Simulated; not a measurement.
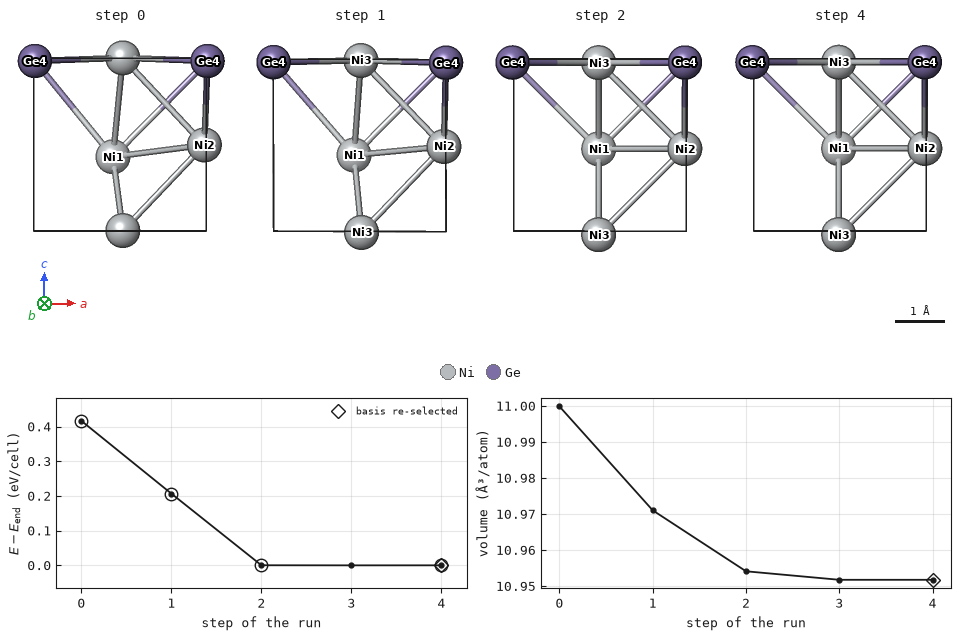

Frames of a relaxation of a crystal of Ni$_{3}$Ge (set up in P1), marked on the history of the run. A ball-and-stick model of the cell of the calculation, seen along the b axis.

Case: cure: more steps.

Level of theory: DFT PBEsol, scalar-relativistic, plane waves, PAW.

The input:
```yaml
crystal:
  lattice:
    - [3.5303341067, 0.0, 0.0]
    - [0.0, 3.5303341067, 0.0]
    - [0.0, 0.0, 3.5303341067]
  atoms:
    - { symbol: Ni, position: [0.4589541945, -0.0432188201, 0.4304170039] }
    - { symbol: Ni, position: [-0.0117071451, 0.4660318714, 0.4987476222] }
    - { symbol: Ni, position: [0.5158453185, 0.4888834483, 0.0029241634] }
    - { symbol: Ge, position: [0.0067507498, -0.0026238645, -0.0149317793] }
basis:
  ecutwfc: 420
kpoints:
  mp_grid: { grid: [6, 6, 6] }
hamiltonian:
  xc: pbesol
scf:
  occupations: { method: gaussian, width: 0.1 }
output:
  forces: true
  stress: true
  eigenvalues: true
relax:
  adjacent_minimum: "off"
  f_tol: 0.005
  max_steps: 100
  cell: { stress_tol: 0.05 }
```

Command:
```bash
dft run input.yaml --threads 1 --pin off --max-ram 2560MiB --backend cpu --events-out ev --progress --plain --runs-dir out
```

**Describe the path.**

After 3 accepted moves (4 points after the start) the energy has fallen by 0.416 eV per cell of the calculation. Largest force component: 2.3 eV/Å at the start, 0.0003 eV/Å at the end. Pressure: 4.74 GPa at the start and 0.01 GPa at the end. The SCF was repeated once at an unchanged geometry on a basis and grid sized afresh for the cell, which shifted the energy by 0.1 meV per cell of the calculation at most. The atom that moves furthest relative to the cell is Ni1 (0.22 Å along [2 1 3]). By element the largest moves are Ni 0.22 Å, Ge 0.09 Å. Cell: a = b = c 3.530 → 3.525 Å (−0.1 %). Volume −0.4 %. Near-neighbour distances that change, for instance: Ni1–Ni3 2.767 → 2.493 Å, Ni1–Ge4 2.756 → 2.493 Å, Ni1–Ge4 (another image) 2.245 → 2.493 Å, Ni1–Ni3 (another image) 2.246 → 2.492 Å. The space group (tolerance 0.01 Å) goes from P1 (No. 1) to Pm-3m (No. 221). Cost: 3.5 min on 1 thread of Intel(R) Xeon(R) Processor @ 2.50GHz (Skylake/Cascade Lake), with other jobs on the host, peak memory 0.46 GiB. Energy changes below include the shifts from bases selected anew. From step 0 to 1: Ni1 moves most (0.06 Å), volume −0.3 %, energy −0.210 eV per cell of the calculation. From step 1 to 2: Ni1 moves most (0.16 Å), volume −0.2 %, energy −0.206 eV per cell of the calculation. From step 2 to 4: energy −0.2 meV per cell of the calculation.

Limits of the set-up: an element that often carries a moment was run without spin polarisation.
